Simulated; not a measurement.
**What a change does: geometry relaxation on Ni$_{2}$Si**

System: Ni$_{2}$Si (P6₃/mmc, 6 atoms in the cell).
Method of run A: Kohn-Sham DFT of a periodic cell, PBEsol with D4, built-in PAW, spin-polarised.

The structure derives from an entry of the Crystallography Open Database. Text and figures count atoms from 1; the logs count them from 0 in places.

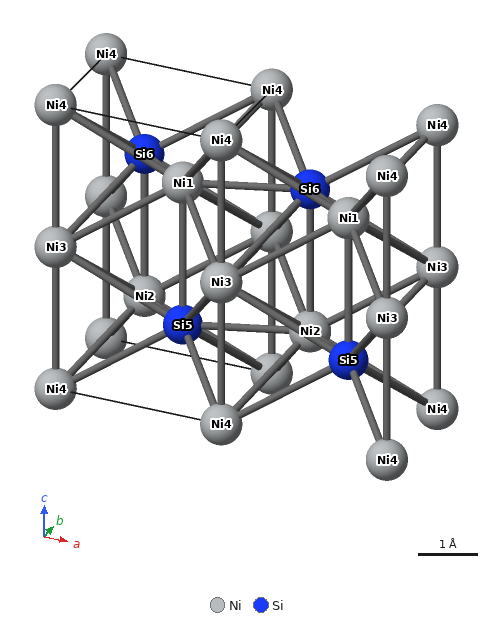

Fig. 1: The structure as given in the input (ball-and-stick view of the cell of the calculation, repeated 2 × 1 × 1, seen slightly off an axis; atoms are numbered from 1 in the order of the input). Near neighbours in the crystal (not all of them lie inside the picture): Ni has 6 Ni at 2.54 Å and 5 Si at 2.21 to 2.47 Å; Ni has 8 Ni at 2.47 to 2.54 Å and 6 Si at 2.54 Å; Si has 11 Ni at 2.21 to 2.54 Å.

**The input, run A**
```yaml
crystal:
  lattice:
    - [3.836, 0.0, 0.0]
    - [-1.918, 3.3220734489, 0.0]
    - [0.0, 0.0, 4.948]
  atoms:
    - { symbol: Ni, position: [0.6666666667, 0.3333333333, 0.75], spin: 1.0 }
    - { symbol: Ni, position: [0.3333333333, 0.6666666667, 0.25], spin: 1.0 }
    - { symbol: Ni, position: [0.0, 0.0, 0.5], spin: 1.0 }
    - { symbol: Ni, position: [0.0, 0.0, 0.0], spin: 1.0 }
    - { symbol: Si, position: [0.6666666667, 0.3333333333, 0.25] }
    - { symbol: Si, position: [0.3333333333, 0.6666666667, 0.75] }
hamiltonian:
  xc: pbesol
  pseudopotentials: { kind: paw }
  dispersion: d4
magnetization:
  spin_polarized: true
kpoints:
  mp_grid: { grid: [8, 8, 6] }
scf:
  occupations: { method: fermi_dirac, width: 0.05 }
output:
  forces: true
  stress: true
  eigenvalues: true
  write_density: true
  write_potential: true
  elf: true
  volumetric_format: npy
relax:
  f_tol: 0.01
  max_steps: 40
  cell: { stress_tol: 0.05 }
```

Command:
```bash
dft run input.yaml --threads 2 --pin off --max-ram 5632MiB --backend cpu --events-out ev --progress --plain --runs-dir out
```

Hardware: 2 threads of Intel Xeon @ 2.10GHz (Emerald Rapids), 189 GiB of memory available, shared host.

**Output, shortened to warnings, some set-up lines, iterations and results (run A)**
```
WARN: the starting moments were not kept: the SCF closed with an absolute magnetisation of 3.6e-6 μB, where they sum to 4 μB in size (4 sites). That is at most 0.1 of that sum. Measured as dr2_m measures the in/out step, that magnetisation stands 5.6e-12 eV from none, at or under the dr2_threshold of 1.0e-7 eV: it is no larger than a step whose dr2_m would equal this threshold. The system may …
Basis set: ecut = 420 eV, 1229 PW (Γ), exchange–correlation on 54×54×72 points (8 copies of the dense FFT grid, shifted against one another)
Symmetry: 24 space group operations
k-points: 40 of 384
Initial density: superposition of atomic densities (chi_scale 0.1, normalization cell)
[...]
SCF iter   1: F=—  HF=-24461.835712 eV  |F-HF|=—  |Δ(HF+E_count)|=         —  Δρ=8.21e-2 (↑8.21e-2 ↓3.34e-2)  dr2=3.90e0  dr2_m=7.87e-1  M=2.143 μB ∫|m|=2.763 μB  β_m=0.30  …
SCF iter   2: F=—  HF=-24461.051354 eV  |F-HF|=—  |Δ(HF+E_count)|=   7.84e-1  Δρ=5.69e-2 (↑2.95e-2 ↓5.69e-2)  dr2=7.32e-1  dr2_m=9.40e-1  M=1.689 μB ∫|m|=2.263 μB  β_m=0.33  …
SCF iter   3: F=—  HF=-24463.798913 eV  |F-HF|=—  |Δ(HF+E_count)|=    2.75e0  Δρ=5.09e-2 (↑2.54e-2 ↓5.09e-2)  dr2=6.72e-1  dr2_m=7.61e-1  M=1.495 μB ∫|m|=1.966 μB  β_m=0.20  …
SCF iter   4: F=—  HF=-24465.697949 eV  |F-HF|=—  |Δ(HF+E_count)|=    1.90e0  Δρ=3.96e-2 (↑2.49e-2 ↓3.96e-2)  dr2=3.81e-1  dr2_m=5.53e-1  M=1.303 μB ∫|m|=1.666 μB  β_m=0.13  …
SCF iter   5: F=—  HF=-24466.620344 eV  |F-HF|=—  |Δ(HF+E_count)|=   9.22e-1  Δρ=2.88e-2 (↑2.88e-2 ↓2.32e-2)  dr2=1.37e-1  dr2_m=3.56e-1  M=1.157 μB ∫|m|=1.426 μB  β_m=0.29  …
[... 59 lines ...]
SCF iter   7: F=—  HF=-24468.127520 eV  |F-HF|=—  |Δ(HF+E_count)|=  2.95e-10  Δρ=2.14e-7 (↑2.14e-7 ↓2.13e-7)  dr2=9.35e-11  dr2_m=5.01e-17  M=-0.000 μB ∫|m|=0.000 μB  …
SCF iter   8: F=—  HF=-24468.127520 eV  |F-HF|=—  |Δ(HF+E_count)|=  1.60e-10  Δρ=1.07e-7 (↑1.07e-7 ↓1.07e-7)  dr2=2.21e-11  dr2_m=1.04e-17  M=-0.000 μB ∫|m|=0.000 μB  …
SCF iter   9: F=-24468.127520 eV  HF=-24468.127520 eV  |F-HF|=0.00e0  |Δ(HF+E_count)|=  1.46e-11  Δρ=2.11e-8 (↑2.11e-8 ↓2.11e-8)  dr2=9.43e-13  dr2_m=1.16e-18  M=-0.000 μB …
SCF 6 converged in 9 iterations: F = -24468.127520 eV  dr2 = 9.43e-13
relax step   6: F+E_penalty+E_count = -24468.12751992 eV  Δ(F+E_penalty+E_count) = +1.247e-4 eV  max|allowed force component| = 1.488e-16 eV/Å  Δτ_max = 0.0000 Å  P = +0.001 …
basis re-selected at this cell: Δ(F+E_penalty+E_count) = +1.247e-4 eV, ΔP = +0.002 GPa vs the last step (what re-selecting the basis moved, of the pressure what is left beyond the Pulay correction that the steps carried, after the strain that the cell walked since its last selection, with what the …
SCF converged after 9 iterations
Magnetization: -0.0000 μB (40.0000 up, 40.0000 down)
Absolute magnetization: 0.0000 μB (∫|ρ↑−ρ↓|, with the PAW one-centre terms)
Spin contamination: 0.0000 ħ² per cell (⟨S²⟩ above its minimum at these occupations)
Per-site moments (μB) at R_I (Å): [(-9.290087656046714e-11, 0.9167846559123013), (-9.290079783974321e-11, 0.9167846559123013), (7.768156335241363e-12, 1.00651882278551), (7.768339748981979e-12, 1.00651882278551), (8.989143830162252e-11, 0.9167846559123013), (8.989178460037735e-11, …
Free energy (F): -24468.127520 eV
Harris-Foulkes:  -24468.127520 eV  (|F-HF|=0.00e0)
Internal energy: -24468.095476 eV  (E = F + TS)
E sigma→0 (E₀):  -24468.111498 eV
Entropy (-TS):   -0.032044 eV (-5.341 meV/atom)
Fermi energy:    18.038279 eV
--- Per-component energies (eV) ---
  E_band       = -1080.799486
  E_kinetic    = 1235.617094
  E_local      = -15672.168096  (includes V_loc(G=0)·N_el)
  E_nonlocal   = 2601.254472
  E_hartree    = 6704.848164
  E_xc         = -456.524144
  E_vxc        = -543.292473  (∫ρ·V_xc dr)
  E_paw        = -7384.561843  (= ΣΔE_a)
  E_vpaw       = -2111.908744  (= ΣTr[D̂ρ^β])
  E_aug_tail   = 0.001926  (compensation charges beyond the density's cutoff)
  E_ewald      = -11495.624391
  E_disp       = -1.790934  (pairwise vdW)
  E_core_change = 0.852277  (= ΣΔE_core)
  E_smearing   = -0.032044  (= −TS)
  E_closure    = 0.000000  (closes the sum)
  Σ components = -24468.127520   (vs F -24468.127520, Δ=0.00e0)
--- Forces (eV/Å), atoms counted from 1 ---
  atom   1  Ni    -0.00000000    -0.00000000    -0.00000000
  atom   2  Ni     0.00000000     0.00000000     0.00000000
  atom   3  Ni     0.00000000    -0.00000000     0.00000000
  atom   4  Ni    -0.00000000    -0.00000000     0.00000000
  atom   5  Si     0.00000000    -0.00000000    -0.00000000
  atom   6  Si    -0.00000000     0.00000000     0.00000000
  max |Σ_I F_I| component: 9.25e-18 eV/Å
--- Stress (GPa, compression-positive) ---
        0.001264       0.000000       0.000000
[...]
```

The input of run B differs as follows (lines with − go, lines with + come):
```diff
-  dispersion: d4
-  mp_grid: { grid: [8, 8, 6] }
+  mp_grid: { grid: [6, 6, 5] }
-  write_density: true
-  write_potential: true
-  elf: true
-  volumetric_format: npy
```

Predict how the results change.

The total energies belong to different models, so their difference says nothing on which is more stable or more accurate. The volume per atom goes from 10.44 to 10.62 Å³. The SCF takes 50 iterations over all geometry steps against 57. The irreducible k-points go from 40 to 21. On the same kind of shared host run B took about 0.61 times as long.

**Output, shortened to warnings, some set-up lines, iterations and results (run B)**
```
WARN: the starting moments were not kept: the SCF closed with an absolute magnetisation of 1.5e-6 μB, where they sum to 4 μB in size (4 sites). That is at most 0.1 of that sum. Measured as dr2_m measures the in/out step, that magnetisation stands 1.2e-12 eV from none, at or under the dr2_threshold of 1.0e-7 eV: it is no larger than a step whose dr2_m would equal this threshold. The system may …
Basis set: ecut = 420 eV, 1229 PW (Γ), exchange–correlation on 54×54×72 points (8 copies of the dense FFT grid, shifted against one another)
Symmetry: 24 space group operations
k-points: 21 of 180
Initial density: superposition of atomic densities (chi_scale 0.1, normalization cell)
[...]
SCF iter   1: F=—  HF=-24460.071037 eV  |F-HF|=—  |Δ(HF+E_count)|=         —  Δρ=8.17e-2 (↑8.17e-2 ↓3.33e-2)  dr2=3.90e0  dr2_m=7.70e-1  M=2.166 μB ∫|m|=2.768 μB  β_m=0.30  …
SCF iter   2: F=—  HF=-24459.318108 eV  |F-HF|=—  |Δ(HF+E_count)|=   7.53e-1  Δρ=5.39e-2 (↑2.71e-2 ↓5.39e-2)  dr2=7.15e-1  dr2_m=8.08e-1  M=1.825 μB ∫|m|=2.328 μB  β_m=0.32  …
SCF iter   3: F=—  HF=-24461.954354 eV  |F-HF|=—  |Δ(HF+E_count)|=    2.64e0  Δρ=5.05e-2 (↑2.50e-2 ↓5.05e-2)  dr2=6.70e-1  dr2_m=7.43e-1  M=1.559 μB ∫|m|=2.005 μB  β_m=0.23  …
SCF iter   4: F=—  HF=-24463.754359 eV  |F-HF|=—  |Δ(HF+E_count)|=    1.80e0  Δρ=4.25e-2 (↑2.42e-2 ↓4.25e-2)  dr2=4.53e-1  dr2_m=5.92e-1  M=1.311 μB ∫|m|=1.689 μB  β_m=0.20  …
SCF iter   5: F=—  HF=-24464.904834 eV  |F-HF|=—  |Δ(HF+E_count)|=    1.15e0  Δρ=2.96e-2 (↑2.96e-2 ↓2.38e-2)  dr2=1.86e-1  dr2_m=3.54e-1  M=1.001 μB ∫|m|=1.304 μB  β_m=0.36  …
[... 50 lines ...]
SCF iter   7: F=—  HF=-24466.387439 eV  |F-HF|=—  |Δ(HF+E_count)|=   7.38e-9  Δρ=3.05e-7 (↑3.04e-7 ↓3.05e-7)  dr2=1.50e-10  dr2_m=1.32e-16  M=-0.000 μB ∫|m|=0.000 μB  …
SCF iter   8: F=—  HF=-24466.387439 eV  |F-HF|=—  |Δ(HF+E_count)|=  4.66e-10  Δρ=6.75e-8 (↑6.59e-8 ↓6.75e-8)  dr2=9.11e-12  dr2_m=9.34e-16  M=-0.000 μB ∫|m|=0.000 μB  …
SCF iter   9: F=-24466.387439 eV  HF=-24466.387439 eV  |F-HF|=3.64e-12  |Δ(HF+E_count)|=  2.18e-11  Δρ=7.81e-8 (↑7.78e-8 ↓7.81e-8)  dr2=1.14e-11  dr2_m=4.43e-17  M=-0.000 μB …
SCF 5 converged in 9 iterations: F = -24466.387439 eV  dr2 = 1.14e-11
relax step   5: F+E_penalty+E_count = -24466.38743936 eV  Δ(F+E_penalty+E_count) = -2.723e-4 eV  max|allowed force component| = 1.858e-16 eV/Å  Δτ_max = 0.0000 Å  P = -0.004 …
basis re-selected at this cell: Δ(F+E_penalty+E_count) = -2.723e-4 eV, ΔP = +0.003 GPa vs the last step (what re-selecting the basis moved, of the pressure what is left beyond the Pulay correction that the steps carried, after the strain that the cell walked since its last selection, with what the …
SCF converged after 9 iterations
Magnetization: -0.0000 μB (40.0000 up, 40.0000 down)
Absolute magnetization: 0.0000 μB (∫|ρ↑−ρ↓|, with the PAW one-centre terms)
Spin contamination: 0.0000 ħ² per cell (⟨S²⟩ above its minimum at these occupations)
Per-site moments (μB) at R_I (Å): [(-9.3746772975777e-11, 0.9211743566206604), (-9.374707500503335e-11, 0.9211743566206604), (-3.158168500284746e-9, 1.014014714020618), (-3.1581687802698726e-9, 1.014014714020618), (-2.8685240934421366e-11, 0.9211743566206604), (-2.868528178830839e-11, …
Free energy (F): -24466.387439 eV
Harris-Foulkes:  -24466.387439 eV  (|F-HF|=3.64e-12)
Internal energy: -24466.363056 eV  (E = F + TS)
E sigma→0 (E₀):  -24466.375248 eV
Entropy (-TS):   -0.024384 eV (-4.064 meV/atom)
Fermi energy:    17.629829 eV
--- Per-component energies (eV) ---
  E_band       = -1106.144091
  E_kinetic    = 1233.183504
  E_local      = -15774.650732  (includes V_loc(G=0)·N_el)
  E_nonlocal   = 2601.616792
  E_hartree    = 6744.263850
  E_xc         = -455.367361
  E_vxc        = -541.773545  (∫ρ·V_xc dr)
  E_paw        = -7385.114030  (= ΣΔE_a)
  E_vpaw       = -2113.050288  (= ΣTr[D̂ρ^β])
  E_aug_tail   = 0.001925  (compensation charges beyond the density's cutoff)
  E_ewald      = -11431.149281
  E_core_change = 0.852277  (= ΣΔE_core)
  E_smearing   = -0.024384  (= −TS)
  E_closure    = 0.000000  (closes the sum)
  Σ components = -24466.387439   (vs F -24466.387439, Δ=0.00e0)
--- Forces (eV/Å), atoms counted from 1 ---
  atom   1  Ni    -0.00000000     0.00000000     0.00000000
  atom   2  Ni    -0.00000000    -0.00000000     0.00000000
  atom   3  Ni     0.00000000     0.00000000    -0.00000000
  atom   4  Ni     0.00000000    -0.00000000    -0.00000000
  atom   5  Si     0.00000000     0.00000000     0.00000000
  atom   6  Si     0.00000000    -0.00000000     0.00000000
  max |Σ_I F_I| component: 2.31e-17 eV/Å
--- Stress (GPa, compression-positive) ---
       -0.000337       0.000000       0.000000
        0.000000      -0.000337       0.000000
[...]
```

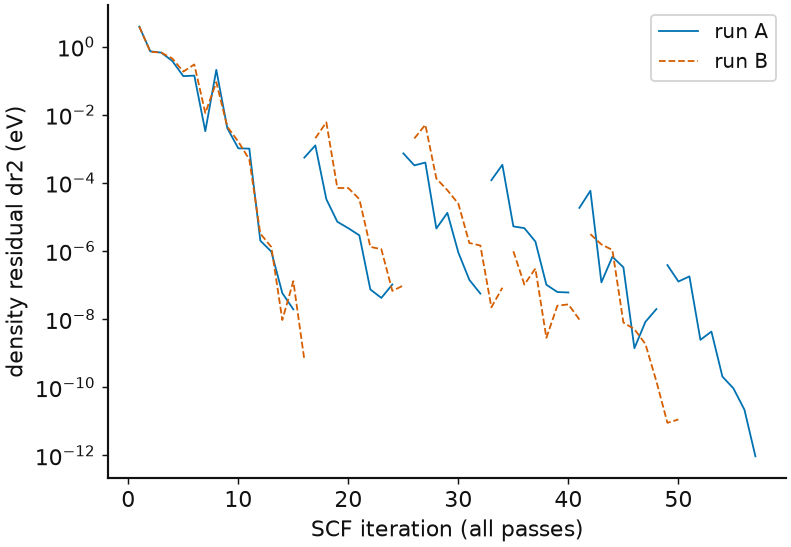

Fig. 2: Convergence of the two runs: density residual dr2 against the SCF iteration. A break in a curve parts two SCF passes. Run A takes 57 iterations in all, and run B takes 50.

**The two runs side by side**

| quantity | run A | run B |
| --- | --- | --- |
| outcome | converged | converged |
| free energy per atom (eV) | −4078.0213 | −4077.7312 |
| energy per atom, smearing taken to zero (eV) | −4078.0186 | −4077.7292 |
| gap on the mesh (eV) | 0.00 | 0.00 |
| net moment of the cell (μB) | 0.00 | 0.00 |
| absolute moment of the cell (μB) | 0.00 | 0.00 |
| pressure (GPa) | 0.00 | 0.00 |
| volume per atom (Å³) | 10.44 | 10.62 |
| largest force (eV/Å) | 0.000 | 0.000 |
| SCF iterations | 57 | 50 |
| irreducible k-points | 40 | 21 |
| wall time (shared host) | 93 s | 56 s |

For both runs: Warnings: some starting moments were not kept.
